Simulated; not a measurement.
# CoSi2: a changed input and its effect

System: CoSi2 (3 atoms in the cell).
Method of run A: DFT, PBE, plane waves, PAW, Ueff = 2 eV on Co d, no spin polarisation.

The structure derives from an entry of the Crystallography Open Database. Text and figures count atoms from 1; the logs count them from 0 in places.

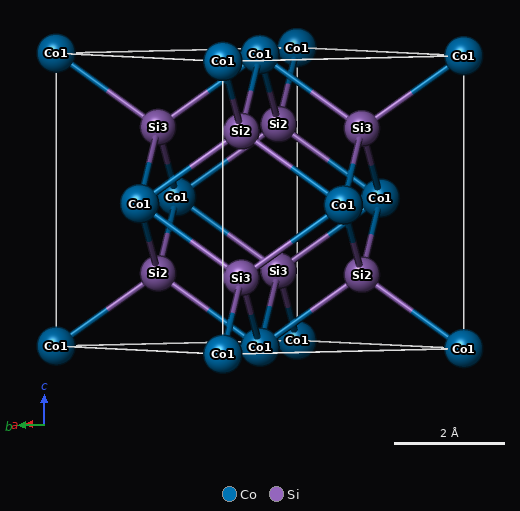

**Figure 1.** The structure as given in the input (ball-and-stick view of the cell 4 times as large as that of the calculation, set on its symmetry axes, seen at an oblique angle; atoms are numbered from 1 in the order of the input). Near neighbours in the crystal (not all of them lie inside the picture): Co has 8 Si at 2.32 Å; Si has 4 Co at 2.32 Å.

## Input file, run A
```yaml
crystal:
  lattice:
    - [0.0, 2.678, 2.678]
    - [2.678, 0.0, 2.678]
    - [2.678, 2.678, 0.0]
  atoms:
    - { symbol: Co, position: [0.0, 0.0, 0.0] }
    - { symbol: Si, position: [0.25, 0.25, 0.25] }
    - { symbol: Si, position: [0.75, 0.75, 0.75] }
basis:
  ecutwfc: 420
kpoints:
  mp_grid: { grid: [14, 14, 14] }
hamiltonian:
  xc: pbe
  hubbard: { sites: [{ species: Co, l: d, u_eff: 2.0 }], double_counting: amf }
scf:
  occupations: { method: gaussian, width: 0.1 }
output:
  forces: true
  eigenvalues: true
  stress: true
```

Launched with:
```bash
dft run input.yaml --threads 1 --pin off --max-ram 2560MiB --backend cpu --events-out ev --progress --plain --runs-dir out
```

Hardware: 1 thread of Intel Xeon (Sapphire Rapids), 192 GiB of memory available, shared host.

## Output, shortened to warnings, some set-up lines, iterations and results (run A)
```
Basis set: ecut = 420 eV, 749 PW (Γ), exchange–correlation on 54×54×54 points (8 copies of the dense FFT grid, shifted against one another)
Symmetry: 48 space group operations
k-points: 104 of 2744
Initial density: superposition of atomic densities (chi_scale 0.1, normalization cell, long waves kept (reshape's long-wave potential 0.00 eV rms))
[...]
SCF iter   1: F=—  HF=-6400.503062 eV  |F-HF|=—  |Δ(HF+E_count)|=         —  Δρ=1.40e-1  dr2=8.60e0  ethr=3.10e-3  ⟨swp⟩=5.3  Hψ=8928  notcnv=0
SCF iter   2: F=—  HF=-6400.625793 eV  |F-HF|=—  |Δ(HF+E_count)|=   1.23e-1  Δρ=2.24e-1  dr2=1.03e1  ethr=3.10e-3  ⟨swp⟩=3.0  Hψ=4734  notcnv=0  defer=44
SCF iter   3: F=—  HF=-6399.481627 eV  |F-HF|=—  |Δ(HF+E_count)|=    1.14e0  Δρ=5.42e-2  dr2=7.32e-1  ethr=3.10e-3  ⟨swp⟩=2.1  Hψ=4348  notcnv=0  defer=32
SCF iter   4: F=—  HF=-6399.221132 eV  |F-HF|=—  |Δ(HF+E_count)|=   2.60e-1  Δρ=2.83e-2  dr2=2.24e-1  ethr=2.93e-3  ⟨swp⟩=2.7  Hψ=3902  notcnv=0  defer=34
SCF iter   5: F=—  HF=-6399.222862 eV  |F-HF|=—  |Δ(HF+E_count)|=   1.73e-3  Δρ=1.47e-2  dr2=4.16e-2  ethr=8.95e-4  ⟨swp⟩=1.8  Hψ=1964  notcnv=0  defer=34
SCF iter   6: F=—  HF=-6399.211287 eV  |F-HF|=—  |Δ(HF+E_count)|=   1.16e-2  Δρ=6.09e-3  dr2=1.04e-2  ethr=1.66e-4  ⟨swp⟩=2.0  Hψ=3441  notcnv=0  defer=34
SCF iter   7: F=—  HF=-6399.211310 eV  |F-HF|=—  |Δ(HF+E_count)|=   2.32e-5  Δρ=1.24e-3  dr2=4.45e-4  ethr=4.15e-5  ⟨swp⟩=2.2  Hψ=2286  notcnv=0  defer=34
SCF iter   8: F=—  HF=-6399.211364 eV  |F-HF|=—  |Δ(HF+E_count)|=   5.39e-5  Δρ=7.78e-4  dr2=1.66e-4  ethr=1.78e-6  ⟨swp⟩=1.1  Hψ=2067  notcnv=0  defer=34
SCF iter   9: F=—  HF=-6399.211357 eV  |F-HF|=—  |Δ(HF+E_count)|=   6.28e-6  Δρ=1.93e-5  dr2=1.56e-7  ethr=6.63e-7  ⟨swp⟩=1.5  Hψ=1941  notcnv=0  defer=34
SCF iter  10: F=—  HF=-6399.211352 eV  |F-HF|=—  |Δ(HF+E_count)|=   5.58e-6  Δρ=1.37e-5  dr2=3.80e-8  ethr=4.00e-10  ⟨swp⟩=7.0  Hψ=8597  notcnv=0
SCF iter  11: F=-6399.211352 eV  HF=-6399.211352 eV  |F-HF|=6.09e-11  |Δ(HF+E_count)|=   2.82e-9  Δρ=9.13e-7  dr2=2.07e-10  ethr=1.52e-10  ⟨swp⟩=2.5  Hψ=5619  notcnv=0
SCF 1 converged in 11 iterations: F = -6399.211352 eV  dr2 = 2.07e-10
SCF converged after 11 iterations
Free energy (F): -6399.211352 eV
Harris-Foulkes:  -6399.211352 eV  (|F-HF|=6.09e-11)
Internal energy: -6399.206346 eV  (E = F + TS)
E sigma→0 (E₀):  -6399.208849 eV
Entropy (-TS):   -0.005006 eV (-1.669 meV/atom)
Fermi energy:    12.882217 eV
--- Per-component energies (eV) ---
  E_band       = -284.305285
  E_kinetic    = 547.546596
  E_local      = -4096.054400  (includes V_loc(G=0)·N_el)
  E_nonlocal   = 501.269086
  E_hartree    = 1782.096386
  E_xc         = -274.125758
  E_vxc        = -305.286300  (∫ρ·V_xc dr)
  E_hubbard    = -0.037798  (on-site DFT+U / exact-exchange correction)
  E_vhub       = -0.075596  (the Hubbard potential's part of the band-sum identity)
  E_paw        = -2541.414173  (= ΣΔE_a)
  E_vpaw       = -495.898729  (= ΣTr[D̂ρ^β])
  E_aug_tail   = 0.000152  (compensation charges beyond the density's cutoff)
  E_ewald      = -2318.486437
  E_smearing   = -0.005006  (= −TS)
  E_closure    = -0.000000  (closes the sum)
  Σ components = -6399.211352   (vs F -6399.211352, Δ=0.00e0)
DFT+U double counting: amf (around mean field; hamiltonian.hubbard.double_counting)
--- Forces (eV/Å), atoms counted from 1 ---
  atom   1  Co    -0.00000000     0.00000000    -0.00000000
  atom   2  Si     0.00000000    -0.00000000    -0.00000000
  atom   3  Si     0.00000000     0.00000000    -0.00000000
  max |Σ_I F_I| component: 3.70e-17 eV/Å
--- Stress (GPa, compression-positive) ---
        0.763594       0.000000       0.000000
        0.000000       0.763594       0.000000
       -0.000000      -0.000000       0.763594
  P = ⅓ Tr σ = 0.7636 GPa (7.636 kbar)
Occupation matrices written to [file]
```

The input of run B differs as follows (lines with − go, lines with + come):
```diff
-  hubbard: { sites: [{ species: Co, l: d, u_eff: 2.0 }], double_counting: amf }
+  populations: true
+  write_density: true
+  write_potential: true
+  elf: true
+  volumetric_format: npy
```

What does this change do to the results?

The total energies belong to different models, so their difference says nothing on which is more stable or more accurate. The pressure goes from 0.76 to 0.39 GPa. The SCF takes 8 iterations against 11. On the same kind of shared host run B took about 0.66 times as long. The two runs start from different initial densities, which also moves the count.

## Output, shortened to warnings, some set-up lines, iterations and results (run B)
```
Basis set: ecut = 420 eV, 749 PW (Γ), exchange–correlation on 54×54×54 points (8 copies of the dense FFT grid, shifted against one another)
Symmetry: 48 space group operations
k-points: 104 of 2744
Initial density: superposition of atomic densities (neutral atoms: chi_scale 0, normalization atom), corrected by the library's trained network
[...]
SCF iter   1: F=—  HF=-6399.178892 eV  |F-HF|=—  |Δ(HF+E_count)|=         —  Δρ=6.40e-3  dr2=1.56e-2  ethr=1.77e-3  ⟨swp⟩=5.1  Hψ=9109  notcnv=0
SCF iter   2: F=—  HF=-6399.178123 eV  |F-HF|=—  |Δ(HF+E_count)|=   7.69e-4  Δρ=3.29e-3  dr2=5.10e-3  ethr=6.25e-5  ⟨swp⟩=1.0  Hψ=2601  notcnv=0
SCF iter   3: F=—  HF=-6399.177938 eV  |F-HF|=—  |Δ(HF+E_count)|=   1.85e-4  Δρ=9.02e-4  dr2=2.22e-4  ethr=2.04e-5  ⟨swp⟩=1.8  Hψ=2264  notcnv=0
SCF iter   4: F=—  HF=-6399.178002 eV  |F-HF|=—  |Δ(HF+E_count)|=   6.33e-5  Δρ=4.67e-4  dr2=6.61e-5  ethr=8.87e-7  ⟨swp⟩=2.3  Hψ=2820  notcnv=0
SCF iter   5: F=—  HF=-6399.177993 eV  |F-HF|=—  |Δ(HF+E_count)|=   8.48e-6  Δρ=1.12e-4  dr2=5.85e-6  ethr=2.64e-7  ⟨swp⟩=2.0  Hψ=2177  notcnv=0
SCF iter   6: F=—  HF=-6399.177997 eV  |F-HF|=—  |Δ(HF+E_count)|=   3.90e-6  Δρ=1.28e-4  dr2=4.13e-6  ethr=2.34e-8  ⟨swp⟩=2.5  Hψ=2582  notcnv=0
SCF iter   7: F=—  HF=-6399.177997 eV  |F-HF|=—  |Δ(HF+E_count)|=   1.45e-7  Δρ=2.53e-5  dr2=1.92e-7  ethr=1.65e-8  ⟨swp⟩=2.4  Hψ=2358  notcnv=0
SCF iter   8: F=-6399.177997 eV  HF=-6399.177997 eV  |F-HF|=1.72e-8  |Δ(HF+E_count)|=   1.16e-8  Δρ=9.36e-6  dr2=2.11e-8  ethr=4.00e-10  ⟨swp⟩=8.5  Hψ=9768  notcnv=0
SCF 1 converged in 8 iterations: F = -6399.177997 eV  dr2 = 2.11e-8
SCF converged after 8 iterations
Free energy (F): -6399.177997 eV
Harris-Foulkes:  -6399.177997 eV  (|F-HF|=1.72e-8)
Internal energy: -6399.172847 eV  (E = F + TS)
E sigma→0 (E₀):  -6399.175422 eV
Entropy (-TS):   -0.005149 eV (-1.716 meV/atom)
Fermi energy:    12.897610 eV
--- Per-component energies (eV) ---
  E_band       = -284.157597
  E_kinetic    = 547.533468
  E_local      = -4096.127881  (includes V_loc(G=0)·N_el)
  E_nonlocal   = 501.231443
  E_hartree    = 1782.218278
  E_xc         = -274.103236
  E_vxc        = -305.260667  (∫ρ·V_xc dr)
  E_paw        = -2541.438635  (= ΣΔE_a)
  E_vpaw       = -495.958689  (= ΣTr[D̂ρ^β])
  E_aug_tail   = 0.000153  (compensation charges beyond the density's cutoff)
  E_ewald      = -2318.486437
  E_smearing   = -0.005149  (= −TS)
  E_closure    = 0.000000  (closes the sum)
  Σ components = -6399.177997   (vs F -6399.177997, Δ=0.00e0)
--- Forces (eV/Å), atoms counted from 1 ---
  atom   1  Co    -0.00000000     0.00000000    -0.00000000
  atom   2  Si    -0.00000000    -0.00000000    -0.00000000
  atom   3  Si     0.00000000    -0.00000000    -0.00000000
  max |Σ_I F_I| component: 4.63e-17 eV/Å
--- Stress (GPa, compression-positive) ---
        0.390418       0.000000       0.000000
       -0.000000       0.390418       0.000000
        0.000000      -0.000000       0.390418
  P = ⅓ Tr σ = 0.3904 GPa (3.904 kbar)
--- Löwdin populations: 3 sites ---
  site symbol       q [e]
     0     Co     16.7197
     1     Si      3.9697
     2     Si      3.9697
  spilling = 0.013631 (of n_electrons = 25.000000)
```

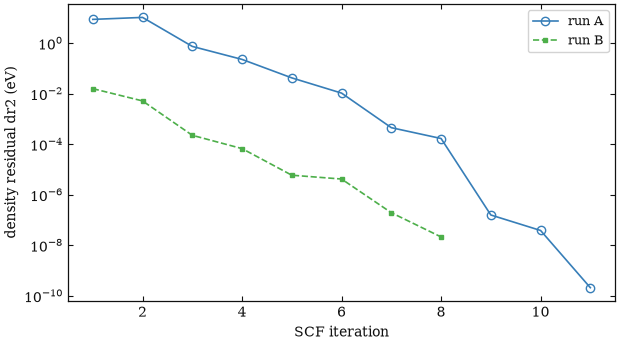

**Figure 2.** Convergence of the two runs: density residual dr2 against the SCF iteration. Run A takes 11 iterations in all, and run B takes 8.

## The two runs side by side

| quantity | run A | run B |
| --- | --- | --- |
| outcome | converged | converged |
| free energy per atom (eV) | −2133.0705 | −2133.0593 |
| energy per atom, smearing taken to zero (eV) | −2133.0696 | −2133.0585 |
| gap on the mesh (eV) | 0.00 | 0.00 |
| pressure (GPa) | 0.76 | 0.39 |
| largest force (eV/Å) | 0.000 | 0.000 |
| SCF iterations | 11 | 8 |
| irreducible k-points | 104 | 104 |
| plane waves at Γ | 749 | 749 |
| wall time (shared host) | 6.3 s | 4.2 s |

For both runs: The run has no spin polarisation, so a magnetic state may lie lower.
